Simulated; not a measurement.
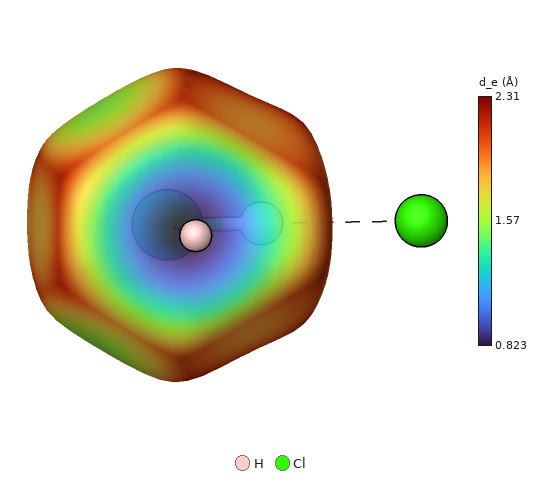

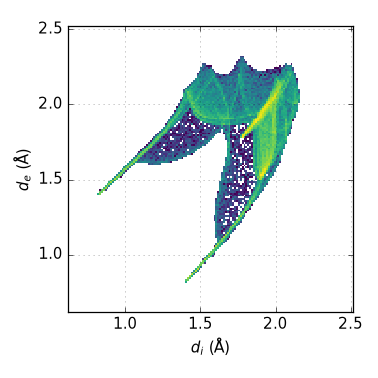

Hirshfeld surface computed for the HCl molecule in HCl in space group Cmc2_1, coloured by d_e. Dashed lines lead to the closest neighbours outside. The second picture is its fingerprint plot, coloured by area on a logarithmic scale (dark little, yellow much).

The surface is where the fragment's share of the procrystal density (the sum of the densities of spherically averaged neutral Hartree-Fock atoms) equals one half. d_i and d_e are the distances from the surface to the nearest nucleus inside and outside. Van der Waals radii (Alvarez): H 1.20 Å, Cl 1.82 Å. X–H bonds are as in the structure, not normalised.

The cell is taken from a calculation's input that goes back to an entry of the Crystallography Open Database (an earlier step may have relaxed or displaced it).

```
CELL_PARAMETERS angstrom
5.74552 0.00000 0.00000
0.00000 4.89877 0.00000
0.00000 0.00000 5.12025
ATOMIC_POSITIONS crystal
H 0.50000 0.43681 0.82336
H 0.50000 0.56319 0.32336
Cl 0.50000 0.25153 0.00664
Cl 0.50000 0.74847 0.50664
H 0.00000 0.93681 0.82336
H 0.00000 0.06319 0.32336
Cl 0.00000 0.75153 0.00664
Cl 0.00000 0.24847 0.50664
```

**Which contact with the surroundings is the closest relative to the atoms' sizes?**

Cl···H at 2.23 Å, 74 % of the sum of the van der Waals radii.

**How is the surface shared among contacts (both directions of a pair summed)?**

Cl···H 74 %, Cl···Cl 15 %, H···H 11 %.

**Give the size and shape of the surface.**

It encloses about 33.2 Å³, has an area of about 52 Å² and a globularity of 0.96 (1 for a sphere).

**Where does the fingerprint reach closest to the origin?**

The smallest d_i + d_e is about 2.2 Å, which belongs to the shortest contact, Cl···H at 2.23 Å; d_e runs from 0.82 to 2.31 Å.

Run time: the PBEsol single point behind this (4 atoms in its input) took 0.99 s (wall time) on 4 threads of Arm Neoverse V2. Launch command: `dft run input.yaml --threads 4 --pin off --max-ram 3686MiB --backend cpu --events-out ev --progress --plain --runs-dir out`. The host was shared, and the program was a development build.
